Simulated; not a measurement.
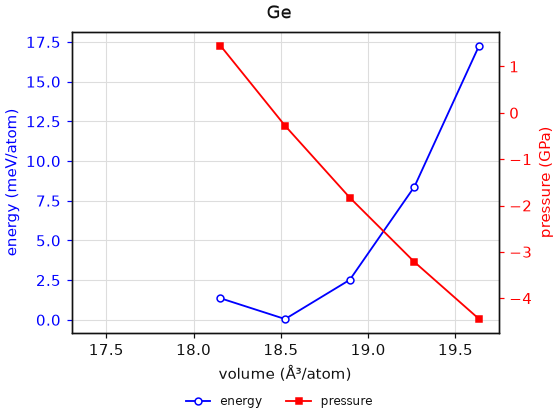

Plotted: energy and pressure against volume for Ge, space group I4_1/amd (No. 141).

Cell as given: a = 3.900 Å, b = 3.900 Å, c = 3.900 Å, α = 97.38°, β = 97.38°, γ = 138.01°; 2 atoms.

Calculation: plane-wave DFT, no spin polarisation; energies at scaled volumes of the given cell, shape and fractions fixed, counted from the fit's minimum, third-order Birch-Murnaghan fit. Level: PBE0.

- k mesh: 6×6×6
- occupations: Fermi–Dirac
- smearing width: 0.05 eV
- potentials: built-in PAW
- wave cutoff: 420 eV
- density cutoff: 1680 eV

The points at volume 17.41 Å³/atom and 17.78 Å³/atom are left out of the plot. What values does the calculation give there?

| volume (Å³/atom) | energy (meV/atom) | pressure (GPa) |
| --- | --- | --- |
| 17.41 | 17.07 | 5.51 |
| 17.78 | 6.90 | 3.35 |

Keep in mind: coarse k mesh; the atomic fractions, and in a volume scan the shape, are frozen while scaling, which makes layered, chain and framework solids too stiff.

The PBE0 equation of state behind this (2 atoms in its input) needed 2.8 min of wall time on 2 threads of AMD EPYC 7R13 (Zen 3). The host was shared, so the time is rough. The program was a development build.
